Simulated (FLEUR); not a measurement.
```xyz
8
Lattice="6.0780 0.0000 0.0000 0.0000 0.0000 -6.0780 0.0000 6.0780 0.0000" Properties=species:S:1:pos:R:3 pbc="T T T"
Hg    3.0390    0.0000   -3.0390
Hg    0.0000    3.0390   -3.0390
Hg    0.0000    0.0000    0.0000
Hg    3.0390    3.0390    0.0000
Se    4.5585    1.5195   -4.5585
Se    1.5195    4.5585   -4.5585
Se    1.5195    1.5195   -1.5195
Se    4.5585    4.5585   -1.5195
```

Space group F-43m.

All numbers below come from FLEUR Kohn-Sham DFT of a periodic cell, PW91, all-electron in FLEUR MaX-R8.1 (later development tree).

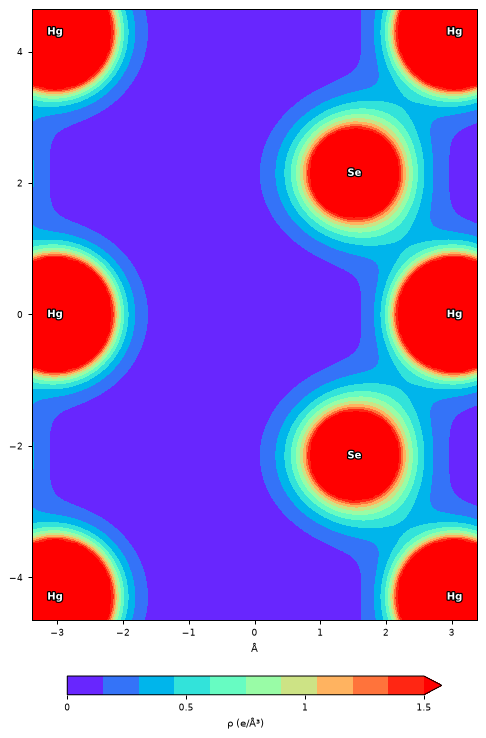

HgSe. Electron density on the (011) plane of the conventional cell.

> Interpret the plot.

- Atoms in the plane: Hg and Se.
- Hg–Se (2.63 Å): the density is about 0.43 e/Å³ at the midpoint.
- Between the atoms the lowest density in this plane is 0.009 e/Å³.

Timing: the PW91 band structure behind this (2 atoms in its input) took 57 s of wall time on one thread of Intel Xeon Platinum 8259CL (Skylake/Cascade Lake). The command was `inpgen -f crystal.txt -profile fastHighL; fleur_MPI; fleur_MPI (bands)`. The host was shared with other jobs.
